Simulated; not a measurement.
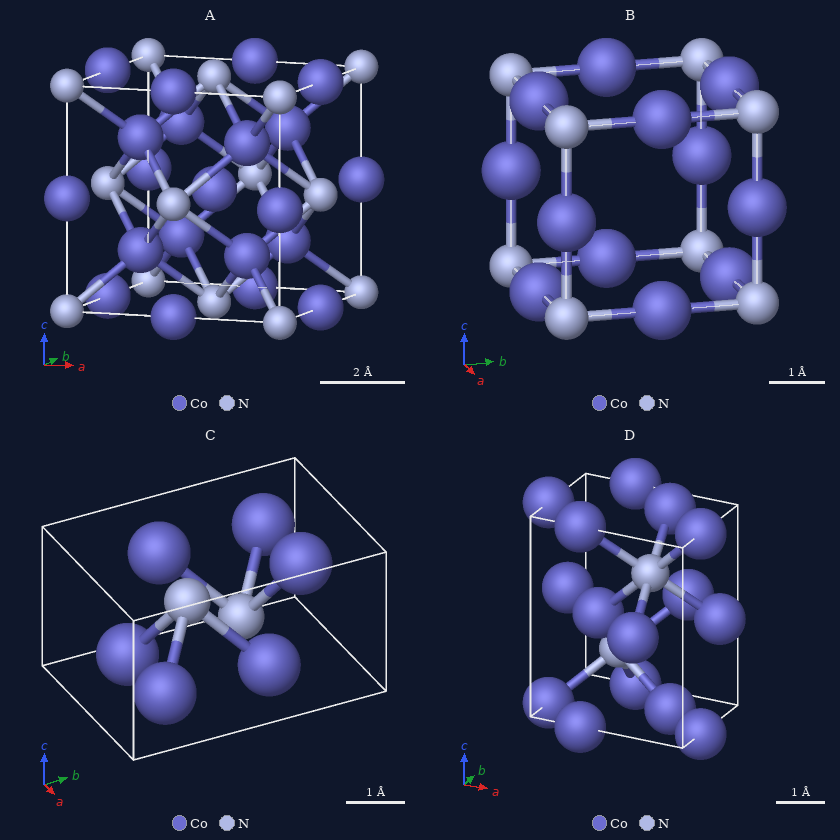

Four structures of Co3N, each relaxed to rest (conventional cells in solid outline, small ones repeated, each panel with its own scale). Method: DFT PBE, scalar-relativistic, plane waves, PAW, with collinear spins.

Name the structure in each panel.

A: D0₃ (BiF₃ or Fe₃Al type), Fm-3m; B: ReO₃ type, Pm-3m; C: 8 atoms a cell on a primitive hexagonal lattice, P6_3/mmc; D: 8 atoms a cell on a primitive hexagonal lattice, P6_322.

Which of these is lowest in energy, and how far above it do the others lie?

D, then B (+287 meV/atom), C (+344 meV/atom) and A (+883 meV/atom), energies at zero smearing.

Collect the results in a table.

| panel | structure | E − E(lowest) (meV/atom) | volume (Å³/atom) | gap (eV) |
| --- | --- | --- | --- | --- |
| D | P6_322 | 0 | 9.6 | metal |
| B | Pm-3m | 287 | 12.4 | metal |
| C | P6_3/mmc | 344 | 10.4 | metal |
| A | Fm-3m | 883 | 10.0 | metal |

Some of these may be structure types tried for this composition rather than known phases, and the most stable form need not be among them. Gaps are taken on the k-mesh, the band path or extra points of each run.

Timing: 4 timed runs behind this (PBE cell relaxation; inputs of 4 to 8 atoms) took 2.2 to 23 min of wall time each, on one thread of AMD EPYC 7R43 (Zen 3) or Arm Neoverse V2. The hosts were shared, so the times are rough. The program was a development build.
